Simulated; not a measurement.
VS (space group P6_3/mmc, No. 194). Coordinates: the input geometry of an electronic-structure calculation (not necessarily at equilibrium).

```cif
data_structure
_symmetry_space_group_name_H-M 'P6_3/mmc'
_symmetry_Int_Tables_number 194
_cell_length_a 3.3600
_cell_length_b 3.3600
_cell_length_c 5.8130
_cell_angle_alpha 90.000
_cell_angle_beta 90.000
_cell_angle_gamma 120.000
_cell_volume 56.83
loop_
_atom_site_label
_atom_site_type_symbol
_atom_site_symmetry_multiplicity
_atom_site_Wyckoff_symbol
_atom_site_fract_x
_atom_site_fract_y
_atom_site_fract_z
_atom_site_occupancy
V1 V 2 a 0.00000 0.00000 0.00000 1
S1 S 2 c 0.33333 0.66667 0.25000 1
```

Describe the stacking along c, with columns A (0, 0), B (1/3, 2/3), C (2/3, 1/3) of the hexagonal mesh.

V(A) – S(B) – V(A) – S(C) (four layers in 5.81 Å).

S layers alone: BC, the hexagonal close-packed type.

V: two octahedral sites (per hexagonal cell).

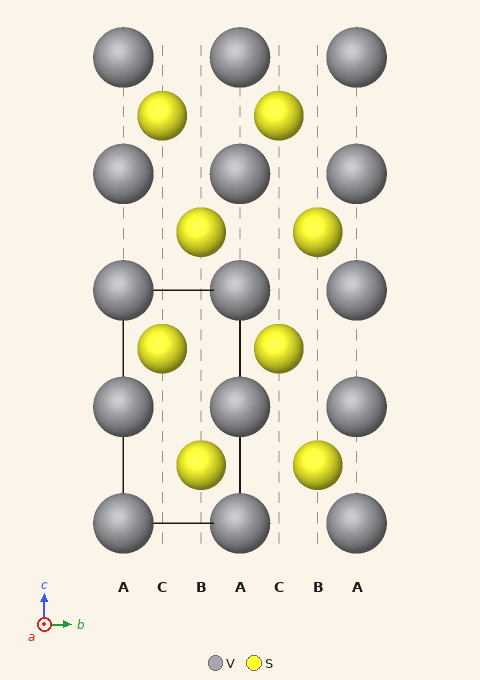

The picture looks along a close-packed row of the hexagonal mesh; c points upwards. The dashed lines mark the three columns A (0, 0), B (1/3, 2/3) and C (2/3, 1/3). The sequence starts with the first layer at or above the cell's origin.

Run time: the run behind this (8 atoms in its input) took 9.8 s on 4 threads of Arm Neoverse N1, with a peak memory of 0.71 GiB. Command: `dft run input.yaml --threads 4 --pin off --max-ram 9216MiB --backend cpu --events-out ev --progress --plain --runs-dir out`. The host was shared, so the time is rough. The program was a development build.
